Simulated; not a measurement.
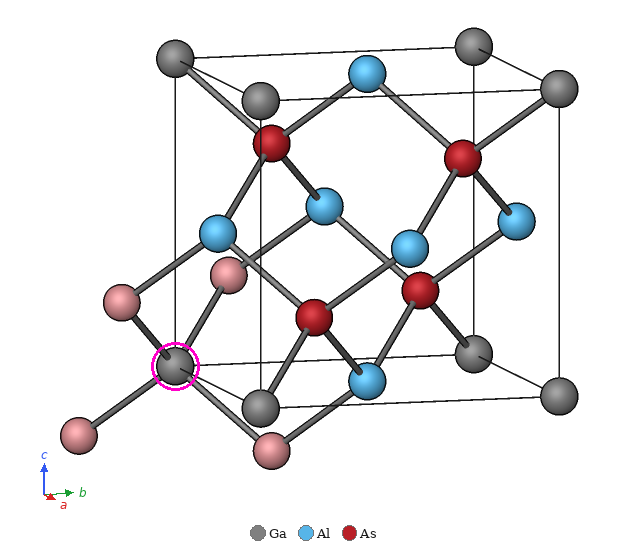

The image is a ball-and-stick drawing of a crystal, viewed slightly off an axis. Atoms at the boundary of the conventional unit cell (the box) are drawn once for each face, edge or corner they touch. The neighbours of the ringed atom that lie outside the box are added in fainter colours.

Treated as bonds: Al–As up to 3.12 Å, As–Ga up to 3.13 Å (cut-off distances).

Question: What composition does the cell have?

Answer: Al3GaAs4. The cell holds 3 Al, 1 Ga, 4 As, counting shared atoms by their share.

Question: One atom is circled. What is it, and what surrounds it?

Answer: It is the only gallium atom in the cell, bonded to four As in a tetrahedral arrangement.

Question: What kind of lattice is this?

Answer: Primitive cubic.

Question: Which of the 230 space groups is it?

Answer: P-43m (No. 215), with Ga on 1a, Al on 3c and As on 4e.

Question: Describe the connectivity.

Answer: The bonds build a three-dimensional framework.

The initial geometry was a structure listed in the Materials Project, with elements exchanged, so it need not be a known form of the compound. A relaxation with DFT PBE, scalar-relativistic, plane waves, PAW gave the geometry drawn.

The PBE cell relaxation behind this (8 atoms in its input) took 60 s of wall time on one thread of Intel Xeon Platinum 8259CL (Skylake/Cascade Lake), with a peak memory of 0.58 GiB. Launch command: `dft run input.yaml --threads 1 --pin off --max-ram 2560MiB --backend cpu --events-out ev --progress --plain --runs-dir out`. The host was shared, and the program was a development build.
